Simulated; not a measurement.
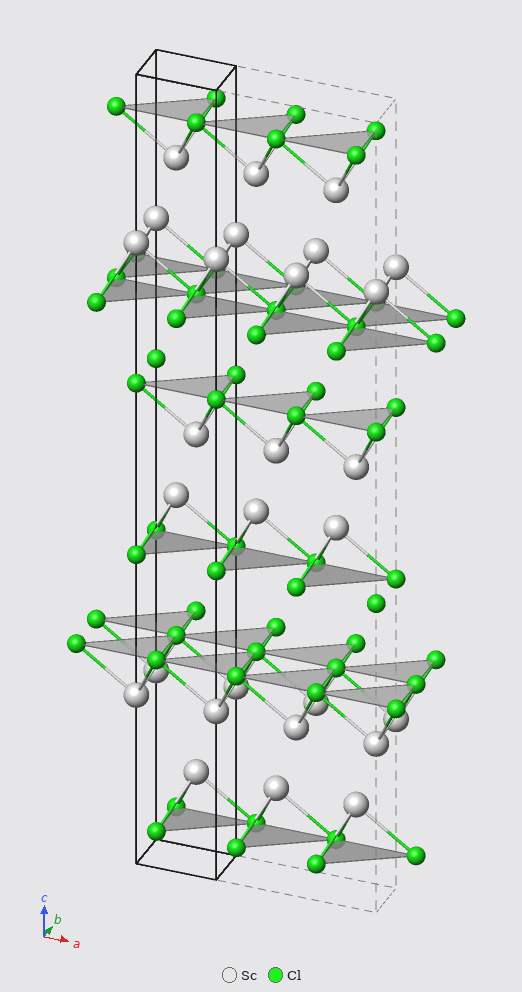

The crystal in a polyhedral representation, seen slightly off an axis. Shown are 3×1×1 repeats of the conventional unit cell, one of them outlined in solid lines. A few atoms beyond the faces are included.

It has the composition ScCl. Its lattice is rhombohedral (trigonal R), its space group R-3m (No. 166). The cell comprises 6 formula units: 6 Sc, 6 Cl. Sc bonds to three Cl in a trigonal pyramidal arrangement. About every Cl there are three Sc in a trigonal pyramidal arrangement. The contacts within bonding distance build ScCl layers parallel to (001).

Source of the structure: a structure as deposited in the Crystallography Open Database. The cell was then strained or its atoms displaced on purpose. It went into a calculation with the program.

At this level of theory the run's own cell isn't at rest (forces up to 0.7 eV/Å), so its distances can differ from those at equilibrium, the more so the softer the solid.

The run behind this (4 atoms in its input) took 59 s on one thread of Intel Xeon Platinum 8259CL (Skylake/Cascade Lake), with a peak memory of 0.99 GiB. The host was shared with other jobs. The program was a development build.
